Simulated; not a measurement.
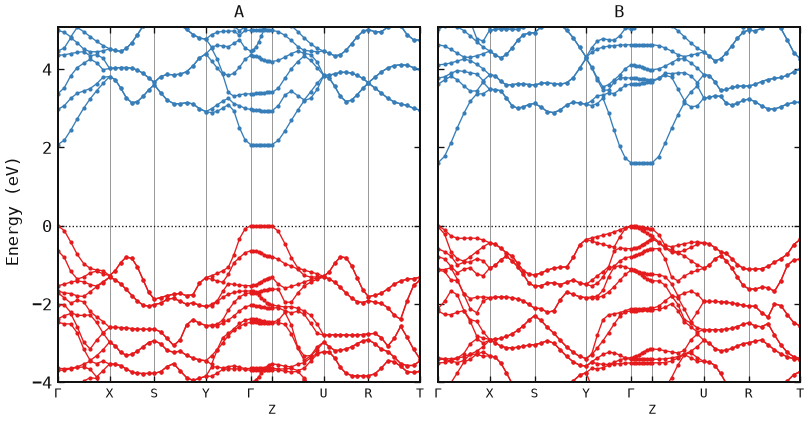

Band structures of two compounds with space group Pmmn and 6 atoms in the cell that differ in one element, each in its own cell. Zero is the valence-band top, or the Fermi level for a metal. Method: DFT, PBE, all-electron LAPW, scalar-relativistic, no spin polarisation.

Question: Which panel is which compound? They are ZrBrN and HfBrN.

Answer: A is HfBrN; B is ZrBrN. Gaps along the path: ZrBrN 1.61 eV (direct), at 21.4 Å³ per atom; HfBrN 2.07 eV (direct), at 21.1 Å³ per atom. Going from Zr to the heavier Hf widens the gap by 0.46 eV.

ZrBrN: the atoms aren't at rest in this cell (largest force 2.0 eV/Å), so the relaxed material can differ. HfBrN: the atoms aren't at rest in this cell (largest force 0.4 eV/Å), so the relaxed material can differ. Spin-orbit coupling is left out, which matters for Hf.

Timing: of two timed runs behind this (inputs of 6 atoms), the shorter took 1.8 min of wall time and the longer 3.3 min, on 2 threads (processor not recorded). The program was a development build.
